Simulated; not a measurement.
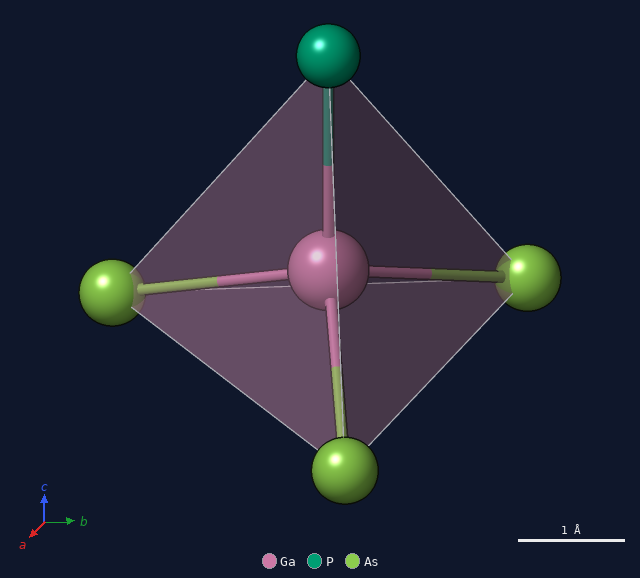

Coordination of Ga2 (3a) in Ga2AsP (R3m). The shape measure S (0 to 100) is the computed least-squares distance from an ideal polyhedron; S = 0 means ideal. The structure is the input geometry of an electronic-structure calculation and need not be at equilibrium.

> Name the coordination polyhedron and say how regular it is.

GaPAs3: an essentially ideal tetrahedron (coordination number 4, S = 0.01; next best see-saw, S = 9.6).

> How long are the bonds?

1 × Ga–P 2.36 Å and 3 × Ga–As 2.42 Å. The next neighbour, not counted, lies at 3.85 Å.

Timing: the PBE single point behind this (16 atoms in its input) needed 21 s of wall time on 4 threads (processor not recorded). The program was a development build.
